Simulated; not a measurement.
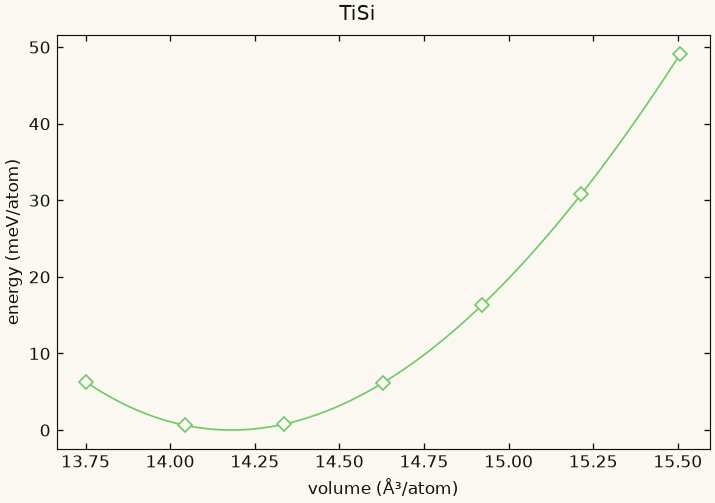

The figure shows the energy against volume for TiSi, space group Cmmm (No. 65).

Structure:
```xyz
2
Lattice="1.8162 -2.1176 0.0000 1.8162 2.1176 0.0000 0.0000 0.0000 3.8039" Properties=species:S:1:pos:R:3 pbc="T T T"
Ti    1.8162    0.0000    0.0000
Si    0.0000    0.0000    1.9020
```

Method: plane-wave DFT, no spin polarisation; energies at scaled volumes of the given cell, shape and fractions fixed, counted from the fit's minimum, third-order Birch-Murnaghan fit. Level: PBEsol.

```tsv
setting	value
k mesh	10×10×7
occupations	Fermi–Dirac
smearing width	0.05 eV
potentials	built-in PAW
wave cutoff	420 eV
density cutoff	1680 eV
```

This calculation gives: equilibrium volume 14.18 Å³/atom and bulk modulus 147 GPa.

Now the level changes from PBEsol to LDA. What happens?

The equilibrium volume falls from 14.18 to 13.82 Å³/atom (−2.5 %) and the bulk modulus rises from 147 to 154 GPa (+4.8 %).

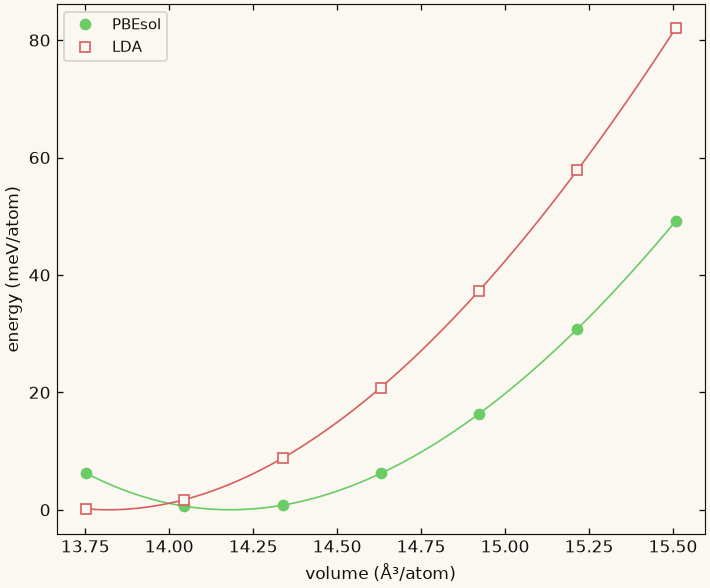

The two results together.

For both, limits of the calculation: the atomic fractions, and in a volume scan the shape, are frozen while scaling, which makes layered, chain and framework solids too stiff.

V0 and the bulk modulus come from third-order Birch–Murnaghan fits.

Wall times with 2 atoms in the input: LDA single point (7 runs), 1.4 to 2 s each; PBEsol single point (7 runs), 1.4 to 1.9 s each; PBEsol equation of state, 12 s; LDA equation of state, 12 s. They ran on 2 threads of Arm Neoverse V1. This isn't a like-for-like benchmark. The hosts were shared, and the program was a development build.
